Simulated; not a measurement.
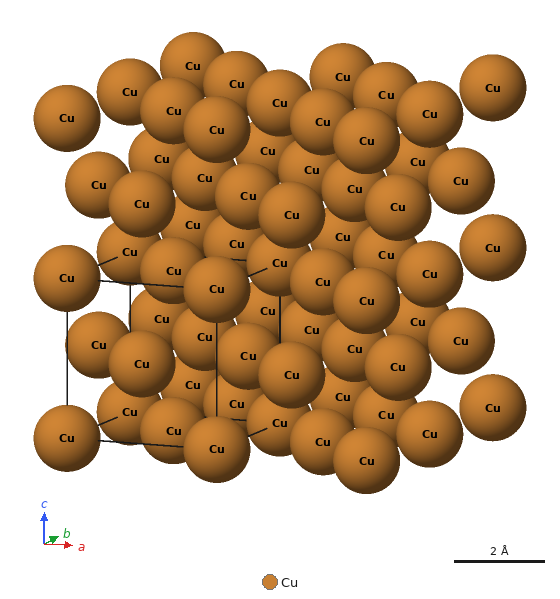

Reference structure: a symmetric starting cell of Cu. The picture is a spheres-only view of the conventional cell (4 times the calculation's cell), repeated 2 × 2 × 2 with one cell outlined, seen slightly off an axis. Lengths and directions refer to the drawn axes.

All numbers below come from DFT PBEsol, scalar-relativistic, plane waves, PAW. (plane-wave cutoff 420 eV; k-point mesh 18 × 18 × 18; occupations gaussian; smearing width 0.1 eV; no spin polarisation)

The variant: The cell is strained by −5.7 % along [1 1 −1] and +0.3 % across it (volume −5.1 %), the atoms keeping their fractional coordinates. No relaxation follows. The starting cell wasn't computed here and needn't be at equilibrium, so pressure and forces aren't due to the change alone.

### What does the calculation give for the changed structure?

The pressure is 2.3 GPa (not all of it need come from the change, since the unchanged cell can be under pressure at this level too). The principal stresses (compression positive) are 9.9 GPa along [1 1 −1] and −1.5 GPa across it. All forces vanish by symmetry. Among the bonded contacts that change: Cu–Cu 2.556 → 2.463 to 2.564 Å. The space group (tolerance 0.01 Å) goes from Fm-3m (No. 225) to R-3m (No. 166).

The changed structure in the same view:

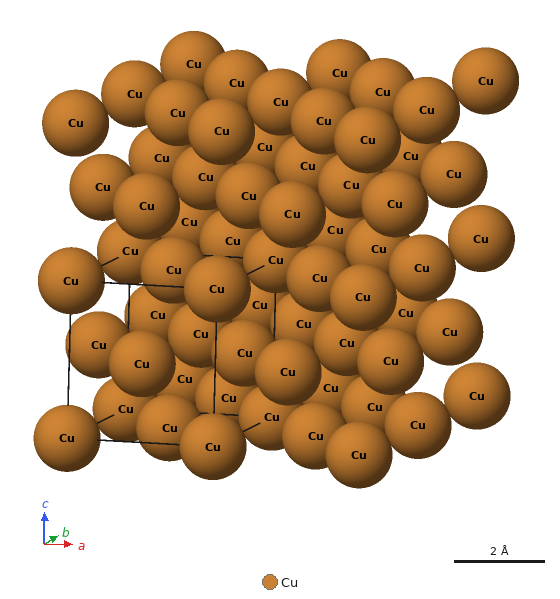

Run time: the PBEsol single point behind this needed 24 s of wall time on one thread (processor not recorded). Command: `dft run input.yaml --threads 1 --pin off --max-ram 1331MiB --backend cpu --events-out ev --progress --plain --runs-dir out`. The program was a development build.
